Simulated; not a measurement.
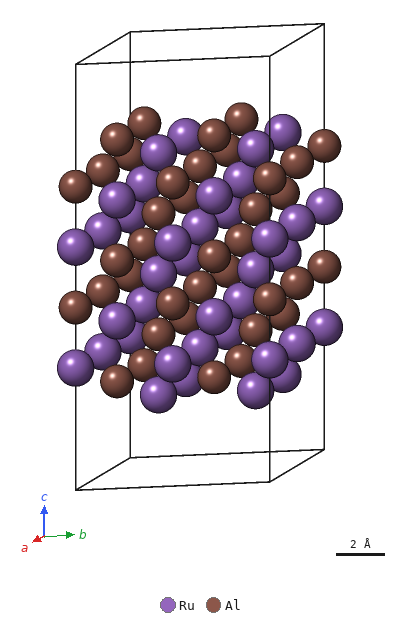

Fig. 1: The structure as given in the input (spheres-only view of the 2 × 2 repeat of the cell, with the vacuum cut short, seen slightly off an axis). An atom can appear more than once, as a periodic image.

**AlRu: single-point calculation**

System: AlRu (slab, 14 atoms in the cell).
Method: DFT, r2SCAN, plane waves, PAW, no spin polarisation.

The structure derives from an entry of the Crystallography Open Database. Some settings of this run were made unusual or wrong on purpose.

**Log**
```
Warning: basis.ecutwfc = 120 eV is below the records' recommended 500 eV, and the density's cutoff is lower with it unless basis.ecutrho_ratio is high enough to keep the records' density cutoff: compare with a run at a higher cutoff
Engine: dft, x86_64-unknown-linux-gnu
Pseudopotentials: kind: paw
Pseudopotential: Ru, paw, valence charge 16, recommended cutoff 500 eV (meta_gga), Ru.paw
Pseudopotential: Al, paw, valence charge 3, recommended cutoff 500 eV (meta_gga), Al.paw
Functional definition: r2SCAN
  parameter k0 = 0.174
  parameter k1 = 0.065
  parameter a1 = 4.9479
  exchange = r2scan_x(k0 = k0, k1 = k1, a1 = a1)
  correlation = r2scan_c
Crystal: 14 atoms, lattice volume = 403.594 Å³
Basis set: ecut = 120 eV, 1211 PW (Γ), exchange–correlation on 64×64×384 points (64 copies of the dense FFT grid, shifted against one another)
Bands: 81, of which v1, the nominal top of the filled ones, is band 67 counted from 1 (66 counted from 0)
Symmetry: 6 space group operations
Space group: P3m1 (ITA 156), of the structure as read, at distance tolerance 7.4e-5 Å
k-points: 12 of 81 (time reversal used)
Non-local potential: Ru, projectors of the file, l = 0: 3, l = 1: 2, l = 2: 2, l = 3: 1
Non-local potential: Al, projectors of the file, l = 0: 2, l = 1: 2, l = 2: 1
PAW form: soft (Blöchl's): semilocal exchange-correlation on the pseudo side does not see the compensation charge
PAW frozen core: Ru, regenerated for the run's functional (the file was generated under x = pbe(κ = 0.804, μ = 0.2195149727645171), c = pbe(β = 0.06672455060314922))
PAW frozen core: Al, regenerated for the run's functional (the file was generated under x = pbe(κ = 0.804, μ = 0.2195149727645171), c = pbe(β = 0.06672455060314922))
PAW one-centre angular grid: Ru, 590 points (default); XC on 160 Gauss nodes
PAW one-centre angular grid: Al, 302 points (default); XC on 160 Gauss nodes
Initial density: superposition of atomic densities (neutral atoms: chi_scale 0, normalization atom), corrected by the library's trained network
Initial wavefunctions: pseudopotential atomic-orbital guess
Functional: x = r2scan, c = r2scan; τ floored in thin density (d = 2e-4 eV/Å³)
SCF iter   1: F=—  HF=-44483.652441 eV  |F-HF|=—  |Δ(HF+E_count)|=         —  Δρ=3.80e-1  dr2=7.72e2  dr2_τ=6.48e1  ethr=1.77e-3  p=-0.013 e·Å  D=-5.94e-3 V/Å  ΔV_dip=0.16 eV  dr2_dipole=1.69e1  V_vac-E_F(+/−)=-0.55/-0.71 eV  ⟨swp⟩=13.3  Hψ=5776  notcnv=0
efield: sawtooth ramp at fractional position 0.9800 (placed from the atoms, in the widest stretch of the axis that holds none; the zero of the levels goes with the place), width 0.0400; the density the first Hamiltonian is built on has a dipole p = -0.013 e·Å; the dipole correction subtracts the counter field D = -5.94e-3 V/Å, which shifts the + side's vacuum level by +0.16 eV against the − side's; the planar-averaged density in the ramp window peaks in size at 7.1e-5 e/Å³
preconditioner: auto → LDOS  [metal: Δε(μ)=0.009 eV  Ē_g=6.312 eV  σ=0.100 eV  W_gap=0.05  n_scr=96 (ndim 8)  ℏωp=16.2 eV  f_vac=0.457  D(μ)=13.80/eV (n_scr^D=110)  β→1.0]
SCF iter   2: F=—  HF=-44262.718051 eV  |F-HF|=—  |Δ(HF+E_count)|=    2.21e2  Δρ=1.47e-1  dr2=1.19e2  dr2_τ=2.97e1  ethr=1.77e-3  p=-0.002 e·Å  D=-8.39e-4 V/Å  ΔV_dip=0.02 eV  dr2_dipole=2.34e0  V_vac-E_F(+/−)=3.05/3.09 eV  ⟨swp⟩=11.4  Hψ=5545  notcnv=0  defer=71
SCF iter   3: F=—  HF=-44227.279146 eV  |F-HF|=—  |Δ(HF+E_count)|=    3.54e1  Δρ=1.80e-2  dr2=7.45e0  dr2_τ=1.84e-1  ethr=1.77e-3  p=0.101 e·Å  D=4.51e-2 V/Å  ΔV_dip=-1.18 eV  dr2_dipole=6.24e-1  V_vac-E_F(+/−)=12.20/13.51 eV  ⟨swp⟩=7.2  Hψ=3268  notcnv=0  defer=87
SCF iter   4: F=—  HF=-44226.199642 eV  |F-HF|=—  |Δ(HF+E_count)|=    1.08e0  Δρ=8.18e-3  dr2=1.40e0  dr2_τ=1.66e-2  ethr=1.77e-3  p=0.102 e·Å  D=4.57e-2 V/Å  ΔV_dip=-1.20 eV  dr2_dipole=5.36e-1  V_vac-E_F(+/−)=8.88/10.15 eV  ⟨swp⟩=5.0  Hψ=1921  notcnv=0  defer=81
SCF iter   5: F=—  HF=-44226.085098 eV  |F-HF|=—  |Δ(HF+E_count)|=   1.15e-1  Δρ=4.45e-3  dr2=3.45e-1  dr2_τ=1.19e-2  ethr=1.06e-3  p=0.064 e·Å  D=2.87e-2 V/Å  ΔV_dip=-0.75 eV  dr2_dipole=2.55e-2  V_vac-E_F(+/−)=7.29/8.08 eV  ⟨swp⟩=3.7  Hψ=1632  notcnv=0  defer=78
SCF iter   6: F=—  HF=-44226.033344 eV  |F-HF|=—  |Δ(HF+E_count)|=   5.18e-2  Δρ=1.58e-3  dr2=9.54e-2  dr2_τ=1.30e-3  ethr=2.59e-4  p=0.049 e·Å  D=2.18e-2 V/Å  ΔV_dip=-0.57 eV  dr2_dipole=1.47e-2  V_vac-E_F(+/−)=6.56/7.16 eV  ⟨swp⟩=3.3  Hψ=1670  notcnv=0  defer=75
SCF iter   7: F=—  HF=-44226.027308 eV  |F-HF|=—  |Δ(HF+E_count)|=   6.04e-3  Δρ=6.74e-4  dr2=1.44e-2  dr2_τ=1.23e-4  ethr=7.17e-5  p=0.043 e·Å  D=1.95e-2 V/Å  ΔV_dip=-0.51 eV  dr2_dipole=1.83e-3  V_vac-E_F(+/−)=6.62/7.16 eV  ⟨swp⟩=1.8  Hψ=1239  notcnv=0  defer=75
SCF iter   8: F=—  HF=-44226.026121 eV  |F-HF|=—  |Δ(HF+E_count)|=   1.19e-3  Δρ=2.72e-4  dr2=1.08e-3  dr2_τ=2.61e-5  ethr=1.08e-5  p=0.038 e·Å  D=1.71e-2 V/Å  ΔV_dip=-0.45 eV  dr2_dipole=2.75e-5  V_vac-E_F(+/−)=6.61/7.09 eV  ⟨swp⟩=2.2  Hψ=1314  notcnv=0  defer=75
SCF iter   9: F=—  HF=-44226.025842 eV  |F-HF|=—  |Δ(HF+E_count)|=   2.79e-4  Δρ=6.87e-5  dr2=5.74e-5  dr2_τ=1.52e-6  ethr=8.13e-7  p=0.036 e·Å  D=1.63e-2 V/Å  ΔV_dip=-0.43 eV  dr2_dipole=6.21e-6  V_vac-E_F(+/−)=6.60/7.06 eV  ⟨swp⟩=3.0  Hψ=1899  notcnv=0  defer=75
SCF iter  10: F=—  HF=-44226.025835 eV  |F-HF|=—  |Δ(HF+E_count)|=   6.64e-6  Δρ=3.06e-5  dr2=1.97e-5  dr2_τ=4.50e-7  ethr=4.31e-8  p=0.036 e·Å  D=1.60e-2 V/Å  ΔV_dip=-0.42 eV  dr2_dipole=2.95e-6  V_vac-E_F(+/−)=6.60/7.05 eV  ⟨swp⟩=3.2  Hψ=2124  notcnv=0  defer=75
SCF iter  11: F=—  HF=-44226.025833 eV  |F-HF|=—  |Δ(HF+E_count)|=   2.34e-6  Δρ=8.85e-6  dr2=1.17e-6  dr2_τ=2.56e-8  ethr=1.48e-8  p=0.036 e·Å  D=1.60e-2 V/Å  ΔV_dip=-0.42 eV  dr2_dipole=1.22e-7  V_vac-E_F(+/−)=6.60/7.05 eV  ⟨swp⟩=2.2  Hψ=1264  notcnv=0  defer=75
SCF iter  12: F=—  HF=-44226.025833 eV  |F-HF|=—  |Δ(HF+E_count)|=   2.09e-7  Δρ=3.03e-6  dr2=1.04e-7  dr2_τ=3.20e-9  ethr=8.77e-10  p=0.036 e·Å  D=1.59e-2 V/Å  ΔV_dip=-0.42 eV  dr2_dipole=2.65e-8  V_vac-E_F(+/−)=6.60/7.05 eV  ⟨swp⟩=3.0  Hψ=2035  notcnv=0  defer=75
SCF iter  13: F=-44226.025833 eV  HF=-44226.025833 eV  |F-HF|=1.29e-8  |Δ(HF+E_count)|=   6.96e-9  Δρ=1.14e-6  dr2=1.54e-8  dr2_τ=3.32e-10  ethr=7.52e-11  p=0.036 e·Å  D=1.59e-2 V/Å  ΔV_dip=-0.42 eV  dr2_dipole=8.91e-10  V_vac-E_F(+/−)=6.60/7.05 eV  ⟨swp⟩=24.3  Hψ=6134  notcnv=0
WARN: efield: at this solve's end the planar-averaged density reaches 6.46e-4 e/Å³ inside the ramp window [0.9418, 0.0582] (bound 1e-5 e/Å³); the window's nearer edge stands 5.98 Å from this solve's nearest atom along the axis. Its work functions, free energy, forces, stress, dipole, levels and responses can be off, and this figure does not tell by how much. The cell may have no vacuum along `efield.axis`. A short vacuum, a low `basis.ecutwfc` or `basis.ecutrho_ratio` and negative occupations (`scf.occupations.method`) can put density there. See the manual's quickstart, § The vacuum guard
SCF 1 converged in 13 iterations: F = -44226.025833 eV  dr2 = 1.54e-8
  greatest PAW one-centre occupation: 1.788 electrons in one spin orbital (limit 2), on the Ru atom at site 10 (counted from 0), in its partial waves of l = 1
```

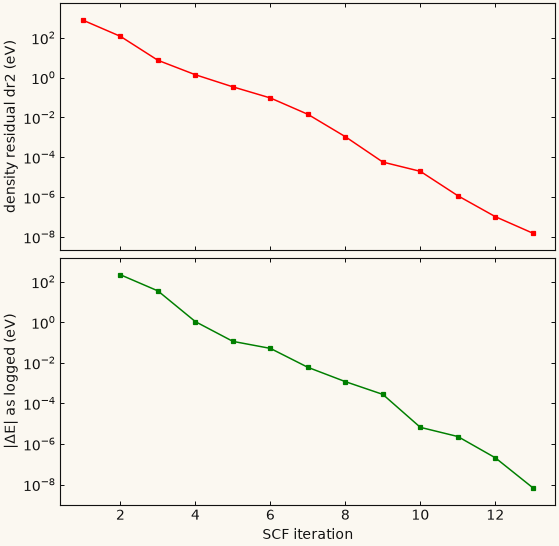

Fig. 2: Convergence of the self-consistent field: density residual dr2 and size of the energy change against the SCF iteration. The residual falls at every step.

```
SCF converged after 13 iterations
Free energy (F): -44226.025833 eV
Harris-Foulkes:  -44226.025833 eV  (|F-HF|=1.29e-8)
Internal energy: -44225.976308 eV  (E = F + TS)
E sigma→0 (E₀):  -44226.001070 eV
Entropy (-TS):   -0.049525 eV (-3.537 meV/atom)
Fermi energy:    5.413810 eV
Dipole field:    D = 0.015955 V/Å  (p = 0.035587 e·Å, saw-weighted, corrected)
Work function:   Φ+ = 6.5997 eV (in doubt: plateau slope 1.7e-1 eV/Å)   Φ− = 7.0490 eV (in doubt: plateau slope 1.4e-1 eV/Å)
Levels:          The Fermi level and band energies are counted from a zero that moves with the ramp; work functions are not
Vacuum region:   at the solve's end the planar-averaged density reaches 6.46e-4 e/Å³ inside the ramp window [0.9418, 0.0582] (bound 1e-5 e/Å³)
--- Per-component energies (eV) ---
  E_band       = -3071.920793
  E_kinetic    = 4158.908649
  E_local      = -142125.618151  (includes V_loc(G=0)·N_el)
  E_nonlocal   = 1268.815744
  E_hartree    = 68373.090095
  E_xc         = -1683.979999
  E_vxc        = -2286.868881  (∫ρ·V_xc dr)
  E_paw        = -27148.921443  (= ΣΔE_a)
  E_vpaw       = -985.734398  (= ΣTr[D̂ρ^β])
  E_aug_tail   = -0.163363  (compensation charges beyond the density's cutoff)
  E_vtau       = 151.951253  (kinetic-family band-sum trace: ∫τ·v_τ [+ j·A + Jᵃ·Aᵃ] dr)
  E_efield     = 0.000284  (sawtooth field / dipole correction)
  E_vefield    = 0.625638  (∫n·V_field dr)
  E_ewald      = 52934.489321
  E_core_change = -2.597445  (= ΣΔE_core)
  E_smearing   = -0.049525  (= −TS)
  E_closure    = -0.000000  (closes the sum)
  Σ components = -44226.025833   (vs F -44226.025833, Δ=0.00e0)
--- Forces (eV/Å), atoms counted from 1 ---
  atom   1  Ru     0.00000000    -0.00000000     2.95428723
  atom   2  Al     0.00000000    -0.00000000    -1.42593201
  atom   3  Ru     0.00000000    -0.00000000    -4.26229087
  atom   4  Al     0.00000000    -0.00000000    -0.36150602
  atom   5  Ru     0.00000000    -0.00000000    -0.47977315
  atom   6  Al     0.00000000    -0.00000000    -0.29960957
  atom   7  Ru    -0.00000000     0.00000000    -0.09184369
  atom   8  Al    -0.00000000     0.00000000     0.16626870
  atom   9  Ru    -0.00000000     0.00000000     0.53010287
  atom  10  Al    -0.00000000     0.00000000     0.14494042
  atom  11  Ru    -0.00000000     0.00000000     1.28154295
  atom  12  Al     0.00000000    -0.00000000     1.16990999
  atom  13  Ru    -0.00000000     0.00000000    -1.46224751
  atom  14  Al     0.00000000    -0.00000000     2.12762568
  max |Σ_I F_I| component: 8.52e-3 eV/Å
--- Stress (GPa, compression-positive) ---
        7.092810      -0.000000      -0.000000
       -0.000000       7.092810       0.000000
       -0.000000       0.000000       7.235496
  P = ⅓ Tr σ = 7.1404 GPa (71.404 kbar)
--- Band table (eV; the first three rows and the last of 12) ---
  k-point 0: bands = ["-89.4473", "-89.3828", "-89.2629", "-89.1925", "-88.8507", "-88.7601", "-88.5594", "-48.1043", "-48.1043", "-47.8593", "-47.8593", "-47.7823", "-47.7796", "-47.7796", "-47.6803", "-47.5476", "-47.3079", "-47.3079", "-47.2421", "-46.4922", "-46.4922", "-46.4496", "-45.8668", "-45.8668", "-45.4301", "-45.4301", "-44.5961", "-44.4772", "-6.1231", "-5.2022", "-3.8690", "-2.3865", "-1.1248", "-0.5275", "-0.4365", "-0.4365", "-0.0630", "-0.0630", "0.3144", "0.3144", "0.6664", "0.6664", "0.9697", "1.0775", "1.0775", "1.6812", "1.6812", "2.4551", "2.4551", "2.6268", "2.8455", "2.8455", "3.2713", "3.2713", "3.4247", "3.4984", "3.9981", "3.9981", "4.0664", "4.3253", "4.3253", "4.4444", "4.5895", "4.5895", "5.2671", "5.3465", "5.3465", "6.0282", "6.0282", "6.7782", "8.3480", "8.6802", "9.7082", "9.8613", "9.9538", "9.9538", "10.8257", "11.0234", "11.2609", "11.2609", "11.3106"]
  k-point 1: bands = ["-89.4271", "-89.3024", "-89.1347", "-89.0779", "-88.9436", "-88.8194", "-88.6537", "-47.9390", "-47.8209", "-47.8044", "-47.7455", "-47.6984", "-47.6362", "-47.5352", "-47.3974", "-47.2723", "-47.1786", "-47.1462", "-46.8997", "-46.4742", "-46.3178", "-46.1894", "-46.1875", "-46.0269", "-45.8838", "-45.8182", "-45.1039", "-44.8501", "-5.9515", "-5.0196", "-3.7143", "-2.2974", "-1.1087", "-0.5132", "-0.2036", "-0.1426", "-0.0385", "0.0020", "0.3679", "0.3990", "0.5149", "0.7781", "0.7820", "1.1429", "1.1684", "1.3420", "1.5898", "2.1916", "2.4584", "2.7459", "2.9374", "3.0013", "3.0751", "3.2672", "3.5183", "3.6749", "3.8419", "3.9168", "4.0840", "4.2115", "4.2235", "4.3652", "4.7668", "4.8070", "4.9236", "5.1688", "5.4039", "5.9844", "6.0950", "7.2190", "8.4280", "8.7848", "9.1326", "9.3876", "9.6428", "10.1217", "10.1504", "10.3259", "10.4502", "10.7610", "10.9472"]
  k-point 2: bands = ["-89.3360", "-89.1467", "-89.0109", "-88.9474", "-88.8746", "-88.7679", "-88.5801", "-47.6888", "-47.6868", "-47.4750", "-47.3644", "-47.3341", "-47.1284", "-47.0781", "-46.8975", "-46.8041", "-46.6589", "-46.5964", "-46.4028", "-46.3008", "-46.1574", "-45.9716", "-45.8006", "-45.7689", "-45.5921", "-45.2753", "-45.0545", "-44.5556", "-5.4350", "-4.4978", "-3.2906", "-1.9794", "-1.0729", "-0.5229", "-0.1954", "0.1068", "0.1221", "0.2434", "0.5014", "0.6262", "0.6846", "0.7572", "1.1661", "1.2310", "1.3723", "1.7495", "1.7777", "2.1238", "2.5950", "2.7217", "2.8589", "2.9518", "3.4000", "3.4428", "3.6737", "3.7476", "3.8150", "3.9529", "4.1903", "4.2915", "4.4617", "4.6062", "4.8765", "5.0919", "5.2677", "5.4668", "5.6419", "5.9423", "6.5141", "6.9071", "7.8762", "8.2297", "8.2990", "8.8332", "9.2849", "9.6823", "9.6987", "10.0371", "10.3811", "10.5949", "10.5992"]
  k-point 11: bands = ["-89.2275", "-89.1767", "-89.1226", "-89.0454", "-88.9685", "-88.8906", "-88.6583", "-48.5884", "-48.5651", "-48.5558", "-47.9801", "-47.9596", "-47.8802", "-47.1860", "-47.1113", "-47.0280", "-46.8028", "-46.6848", "-46.6217", "-46.5425", "-46.5115", "-46.2875", "-46.1718", "-46.0571", "-45.9778", "-45.5130", "-45.4521", "-45.3639", "-2.2600", "-2.2099", "-2.2048", "-1.7575", "-1.6551", "-1.5289", "-1.0647", "-0.7028", "-0.6950", "-0.1098", "0.0742", "0.2005", "0.5036", "0.9353", "1.2803", "1.3028", "1.4319", "1.8050", "1.8472", "2.0073", "2.0229", "2.2371", "2.3341", "2.3553", "2.4271", "2.5328", "2.6688", "2.7723", "2.8956", "2.9887", "3.1351", "3.2203", "3.6476", "3.7966", "3.7989", "4.0662", "4.1140", "4.2436", "4.3877", "4.6579", "4.7021", "5.8816", "6.1245", "6.7771", "7.6743", "7.8860", "8.4629", "8.7057", "8.8966", "9.6227", "9.9898", "10.0241", "10.8932"]
```

This output came from the following input.

**Input file**
```yaml
crystal:
  lattice:
    - [4.2180678883, 0.0, 0.0]
    - [-2.1090339442, 3.6529539462, 0.0]
    - [0.0, 0.0, 26.1931235291]
  atoms:
    - { symbol: Ru, position: [0.3333333333, 0.6666666667, 0.2863346936] }
    - { symbol: Al, position: [0.6666666667, 0.3333333333, 0.3192062792] }
    - { symbol: Ru, position: [0.0, 0.0, 0.3520778648] }
    - { symbol: Al, position: [0.3333333333, 0.6666666667, 0.3849494504] }
    - { symbol: Ru, position: [0.6666666667, 0.3333333333, 0.417821036] }
    - { symbol: Al, position: [0.0, 0.0, 0.4506926216] }
    - { symbol: Ru, position: [0.3333333333, 0.6666666667, 0.4835642072] }
    - { symbol: Al, position: [0.6666666667, 0.3333333333, 0.5164357928] }
    - { symbol: Ru, position: [0.0, 0.0, 0.5493073784] }
    - { symbol: Al, position: [0.3333333333, 0.6666666667, 0.582178964] }
    - { symbol: Ru, position: [0.6666666667, 0.3333333333, 0.6150505496] }
    - { symbol: Al, position: [0.0, 0.0, 0.6479221352] }
    - { symbol: Ru, position: [0.3333333333, 0.6666666667, 0.6807937208] }
    - { symbol: Al, position: [0.6666666667, 0.3333333333, 0.7136653064] }
basis:
  ecutwfc: "120 eV"
kpoints:
  mp_grid: { grid: [9, 9, 1] }
hamiltonian:
  xc: r2scan
scf:
  occupations: { method: gaussian, width: 0.1 }
  max_iter: 60
output:
  forces: true
  eigenvalues: true
  stress: true
efield:
  axis: 3
  dipole_correction: true
  ramp_width: 0.04
```

Run as:
```bash
dft run input.yaml --threads 2 --pin off --max-ram 5120MiB --backend cpu --events-out ev --progress --plain --runs-dir out
```

**What the run reported**

| quantity | value |
| --- | --- |
| outcome | converged |
| electrons treated | 133 |
| free energy | −44226.0258 eV |
| Fermi energy | 5.414 eV |
| gap on the k-point mesh | none (metallic) |
| largest force (length of the vector) | 4.262 eV/Å |
| hardware | 2 threads of Intel Xeon (Granite Rapids), 32 GiB of memory available, shared host |
| wall time | 5.2 s (CPU time 10 s) |
| peak memory | 0.47 GiB |

**What went wrong**

The input was spoiled on purpose: a cutoff far too low (`basis.ecutwfc`). The plane-wave basis is far from complete, so energies, forces and above all the stress are wrong. The program still converged; that alone doesn't make its numbers results for the intended system. Notes on the run: the cutoff is below the recommended one; the density in the vacuum is higher than it should be, so vacuum levels may be off.
